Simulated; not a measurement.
**Re: single-point calculation**

- system: Re (P6₃/mmc, 2 atoms in the cell)
- method: DFT, PBEsol, all-electron LAPW, scalar-relativistic, no spin polarisation

The structure derives from an entry of the Crystallography Open Database. Its volume is 0.96 times that of the source entry. It belongs to a series of runs on one base structure; here: functional pbesol, volume scaled by 0.96. Figures and captions count atoms from 1; the log counts them from 0 in places.

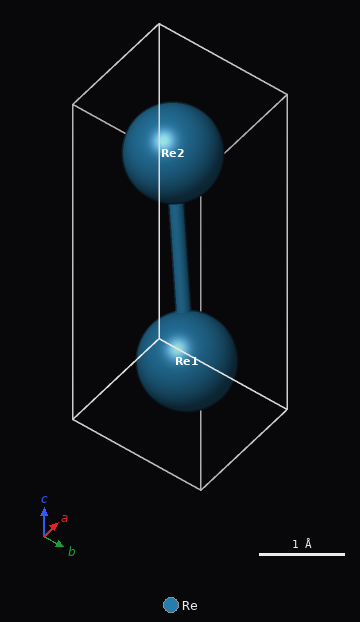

Figure 1. The input geometry (ball-and-stick view of the cell of the calculation, seen at an oblique angle; atoms are numbered from 1 in the order of the input). An atom can appear more than once, as a periodic image. Near neighbours in the periodic cell (some may lie outside the picture): Re has 12 Re at 2.53 to 2.57 Å.

Input
```yaml
crystal:
  lattice:
    - [2.5677224212, 0.0, 0.0]
    - [-1.2838612106, 2.2237128466, 0.0]
    - [0.0, 0.0, 4.1057498614]
  atoms:
    - { symbol: Re, position: [0.3333333333, 0.6666666667, 0.25] }
    - { symbol: Re, position: [0.6666666667, 0.3333333333, 0.75] }
kpoints:
  mp_grid: { grid: [18, 18, 10] }
scf:
  occupations: { method: fermi_dirac, width: 0.05 }
hamiltonian:
  xc: pbesol
  pseudopotentials: { kind: all_electron, lapw: { basis_error: 0.00025 } }
output:
  forces: true
  stress: true
  eigenvalues: true
```

Run as:
```bash
dft run input.yaml --threads 1 --pin off --max-ram 2048MiB --backend cpu --events-out ev --progress --plain --runs-dir out
```

What the program printed
```
LAPW: plane waves up to 10.252 Å⁻¹, error target 2.5e-4 eV per atom; small_component_spin mean_spin; Re in spheres of 1.266 Å, 45 of its electrons in bands, Dirac shells [] (how accurate: hamiltonian.pseudopotentials.lapw.basis_error, Limitations)
Engine: dft, aarch64-unknown-linux-gnu
Pseudopotentials: kind: all_electron
Pseudopotential: Re, LAPW, valence charge 45, lapw/all_electron/scalar/gaussian/Re, Koelling and Harmon's equation, gaussian nucleus
Functional definition: PBEsol
  exchange = pbesol_x
  correlation = pbesol_c
Crystal: 2 atoms, lattice volume = 23.443 Å³
Basis set: ecut = 400.464662016049 eV, 403 PW (Γ), exchange–correlation at level 2
Bands: 54, of which v1, the nominal top of the filled ones, is band 45 counted from 1 (44 counted from 0)
Symmetry: 24 space group operations
Space group: P63/mmc (ITA 194), of the structure as read, at distance tolerance 2.9e-5 Å
k-points: 222 of 3240
Non-local potential: Re, projectors of the file, none
Initial density: superposition of atomic densities (chi_scale 0.1, normalization cell)
Initial wavefunctions: plane waves of lowest kinetic energy (no species holds an atomic orbital)
Functional: x = pbesol(κ = 0.804, μ = 0.12345679012345678), c = pbesol(β = 0.046)
iter 1 solved again at ethr=9.61e-5 eV; its pass at ethr=1.00e-1 eV (dr2=8.65e-2 eV) is discarded
SCF iter   1: F=—  HF=-908042.608791 eV  |F-HF|=—  |Δ(HF+E_count)|=         —  Δρ=3.09e-2  dr2=8.69e-2  ethr=9.61e-5  ⟨swp⟩=3.0  Hψ=74816  notcnv=0
preconditioner: auto → Kerker (q_TF=auto, 3.414 Å⁻¹)  [metal: Δε(μ)=0.026 eV  Ē_g=38.572 eV  σ=0.050 eV  W_gap=0.13  n_scr=22 (ndim 8)  ℏωp=56.4 eV  f_vac=0.000  D(μ)=1.29/eV (n_scr^D=10)]
SCF iter   2: F=—  HF=-908042.368314 eV  |F-HF|=—  |Δ(HF+E_count)|=   2.40e-1  Δρ=1.50e-2  dr2=2.66e-2  ethr=9.61e-5  ⟨swp⟩=2.0  Hψ=37071  notcnv=0
SCF iter   3: F=—  HF=-908042.349213 eV  |F-HF|=—  |Δ(HF+E_count)|=   1.91e-2  Δρ=9.68e-3  dr2=1.27e-2  ethr=2.96e-5  ⟨swp⟩=2.0  Hψ=35161  notcnv=0
SCF iter   4: F=—  HF=-908042.345875 eV  |F-HF|=—  |Δ(HF+E_count)|=   3.34e-3  Δρ=4.96e-3  dr2=4.07e-3  ethr=1.42e-5  ⟨swp⟩=2.0  Hψ=35160  notcnv=0
iter 5 solved again at ethr=2.14e-7 eV; its pass at ethr=4.52e-6 eV (dr2=1.93e-4 eV) is discarded
SCF iter   5: F=—  HF=-908042.345500 eV  |F-HF|=—  |Δ(HF+E_count)|=   3.75e-4  Δρ=1.02e-3  dr2=1.93e-4  ethr=2.14e-7  ⟨swp⟩=2.0  Hψ=59662  notcnv=0
SCF iter   6: F=—  HF=-908042.345499 eV  |F-HF|=—  |Δ(HF+E_count)|=   1.02e-6  Δρ=2.57e-4  dr2=1.09e-5  ethr=2.14e-7  ⟨swp⟩=2.0  Hψ=35159  notcnv=0
SCF iter   7: F=—  HF=-908042.345498 eV  |F-HF|=—  |Δ(HF+E_count)|=   1.04e-6  Δρ=6.06e-5  dr2=8.43e-7  ethr=1.21e-8  ⟨swp⟩=2.0  Hψ=35159  notcnv=0
SCF iter   8: F=-908042.345497 eV  HF=-908042.345497 eV  |F-HF|=1.85e-8  |Δ(HF+E_count)|=   1.79e-7  Δρ=1.56e-5  dr2=4.20e-8  ethr=9.36e-10  ⟨swp⟩=2.0  Hψ=35159  notcnv=0
SCF 1 converged in 8 iterations: F = -908042.345497 eV  dr2 = 4.20e-8
SCF converged after 8 iterations
Free energy (F): -908042.345497 eV
Harris-Foulkes:  -908042.345497 eV  (|F-HF|=1.85e-8)
Internal energy: -908042.334792 eV  (E = F + TS)
E sigma→0 (E₀):  -908042.340145 eV
Entropy (-TS):   -0.010706 eV (-5.353 meV/atom)
Fermi energy:    39.406368 eV
--- Per-component energies (eV) ---
  E_band       = -8607.901112
  E_kinetic    = 1020351.474343
  E_xc         = -17837.994443
  E_electrostatic = -1910555.814692  (all electrons and nuclei)
  E_smearing   = -0.010706  (= −TS)
  E_closure    = 0.000000  (closes the sum)
  E_atoms      = -908019.370850  (free atoms, spherical and without spin; not in F)
  Σ components = -908042.345497   (vs F -908042.345497, Δ=0.00e0)
  Basis errors (estimates in eV, not in F): energy 5.7e-5 per atom: plane waves 4.7e-5 (2.4e-5 summed), levels above the bands 1.3e-142, relativity 9.0e-9, radial functions 1.0e-5, core shells 1.6e-7; eigenvalues (radial functions only) 2.5e-7; not estimated: angular momenta, meshes, grids; target (lapw.basis_error) 2.5e-4; muffin-tin radii Re 1.266 Å
--- Forces (eV/Å), atoms counted from 1 ---
  atom   1  Re    -0.00000000     0.00000000     0.00000000
  atom   2  Re     0.00000000    -0.00000000     0.00000000
  max |Σ_I F_I| component: 1.85e-17 eV/Å
--- Stress (GPa, compression-positive) ---
      131.061301       0.000000       0.000000
        0.000000     131.061301       0.000000
        0.000000       0.000000     139.952927
  P = ⅓ Tr σ = 134.0252 GPa (1340.252 kbar)
--- Band table (eV; the first three rows and the last of 222) ---
  k-point 0: bands = ["-400.8012", "-400.8012", "-400.8012", "-400.8012", "-400.7986", "-400.7986", "-209.4229", "-209.4229", "-209.4229", "-209.4229", "-209.4211", "-209.4211", "-209.4205", "-209.4205", "-209.4205", "-209.4205", "-40.3669", "-40.0209", "-3.7105", "-1.5076", "-1.5076", "-1.1330", "-1.1330", "-1.0478", "2.9152", "2.9159", "2.9204", "2.9425", "2.9425", "2.9504", "2.9504", "2.9508", "2.9508", "2.9646", "2.9844", "2.9844", "2.9908", "2.9944", "28.1018", "30.9551", "37.0364", "37.0364", "37.2612", "38.2716", "38.2716", "39.3988", "39.3988", "41.0432", "43.8261", "43.8261", "52.3326", "52.7712", "55.2002", "58.4057"]
  k-point 1: bands = ["-400.8012", "-400.8012", "-400.8012", "-400.8012", "-400.7986", "-400.7986", "-209.4229", "-209.4229", "-209.4229", "-209.4229", "-209.4211", "-209.4211", "-209.4205", "-209.4205", "-209.4205", "-209.4205", "-40.3586", "-40.0295", "-3.6521", "-1.4986", "-1.4986", "-1.1424", "-1.1424", "-1.1215", "2.9116", "2.9199", "2.9209", "2.9385", "2.9385", "2.9488", "2.9488", "2.9555", "2.9555", "2.9638", "2.9855", "2.9855", "2.9909", "2.9943", "28.2664", "30.9983", "36.9462", "36.9462", "37.1599", "38.1551", "38.1551", "39.6495", "39.6495", "40.6091", "43.8813", "43.8813", "52.3910", "52.8522", "56.0062", "57.7292"]
  k-point 2: bands = ["-400.8012", "-400.8012", "-400.8012", "-400.8012", "-400.7986", "-400.7986", "-209.4229", "-209.4229", "-209.4229", "-209.4229", "-209.4211", "-209.4211", "-209.4205", "-209.4205", "-209.4205", "-209.4205", "-40.3346", "-40.0546", "-3.4812", "-1.4725", "-1.4725", "-1.3325", "-1.1695", "-1.1695", "2.9092", "2.9183", "2.9272", "2.9336", "2.9336", "2.9439", "2.9439", "2.9617", "2.9636", "2.9636", "2.9875", "2.9875", "2.9912", "2.9940", "28.7366", "31.1089", "36.7811", "36.7811", "36.8911", "37.8566", "37.8566", "39.5386", "40.2832", "40.2832", "43.9631", "43.9631", "51.9252", "54.0995", "56.5283", "57.6936"]
  k-point 221: bands = ["-400.8012", "-400.8012", "-400.8012", "-400.8012", "-400.7986", "-400.7986", "-209.4229", "-209.4229", "-209.4229", "-209.4229", "-209.4211", "-209.4211", "-209.4205", "-209.4205", "-209.4205", "-209.4205", "-39.9747", "-39.9747", "-3.1848", "-3.1848", "-2.6206", "-2.6206", "-1.5165", "-1.5165", "2.9274", "2.9274", "2.9415", "2.9415", "2.9504", "2.9504", "2.9572", "2.9572", "2.9604", "2.9604", "2.9624", "2.9624", "2.9707", "2.9707", "33.3324", "33.3324", "34.4870", "34.4870", "36.9339", "36.9339", "39.3208", "39.3208", "43.8005", "43.8005", "51.9312", "51.9312", "53.2855", "53.2855", "55.8516", "55.8516"]
```

Key numbers

- outcome: converged
- space group (tolerance 0.01 Å): P6₃/mmc (194)
- electrons in bands: 90
- free energy: −908042.3455 eV
- Fermi energy: 39.406 eV
- pressure: 134.03 GPa
- largest force (length of the vector): under 0.001 eV/Å
- hardware: 1 thread of Arm Neoverse V2, 24 GiB of memory available, shared host
- wall time: 1.8 min
- peak memory: 1.1 GiB

Remarks

Spin–orbit coupling is left out, which matters for Re. The cell is under a pressure of 134 GPa at this level, so it is not at its volume of zero pressure.
